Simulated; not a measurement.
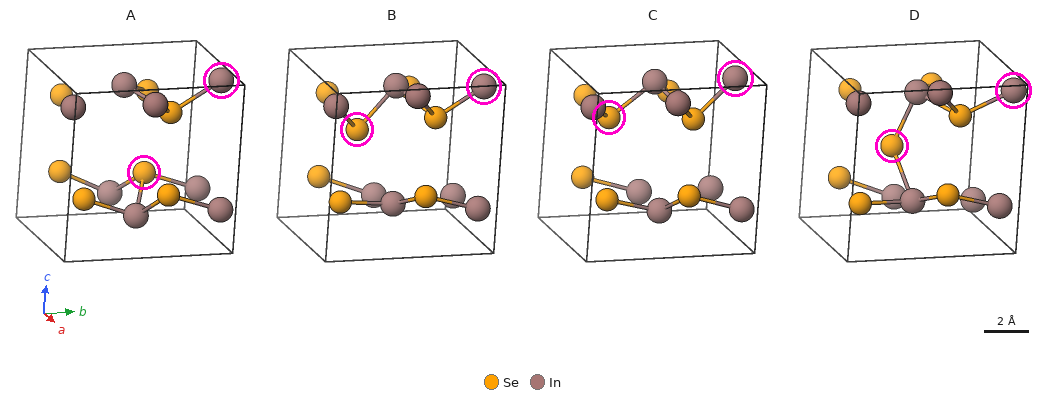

4 geometries from a converged minimum-energy path of a defect cell of composition In8Se7 with a Se vacancy (15 atoms in the cell), shuffled. Style: ball-and-stick. Shown: the reduced simulation cell (origin moved), slightly off an axis. The atoms that move most are ringed. Lengths and directions refer to the drawn axes. Bonds to atoms that aren't drawn are left out.

Level of theory: DFT, PAW plane waves, PBE. Settings: plane-wave cutoff 420 eV; k-point mesh 2 × 2 × 2; cold smearing 0.15 eV; 3 movable images; climbing image; force threshold 0.05 eV/Å; iteration limit 40.

**Which of them lies highest in energy?**

D. In order along the path, whose images run from 0 to 4: C (image 0, 0.00 eV), B (image 1, +0.56 eV), D (image 2, +1.43 eV), A (image 4, 0.00 eV). A Se atom travels furthest, 3.90 Å from end to end, along [−1 3 −3], on a path that bends up to 0.23 Å away from the straight line. At the highest image its nearest neighbour (In) is 2.73 Å away, against 2.65 Å at the start, and the surrounding atoms stand up to 0.80 Å off the mean of their end positions.

Limits of the set-up: the periodic images lie only 8.0 Å apart, so the values are limited by the cell's size.

The run behind this (15 atoms in its input) took 11 min (wall time) on 4 threads of Arm Neoverse V1, with a peak memory of 2.5 GiB. Command: `dft run input.yaml --threads 4 --pin off --max-ram 8192MiB --backend cpu --events-out ev --progress --plain --runs-dir out`. The host was shared, so the time is rough. The program was a development build.
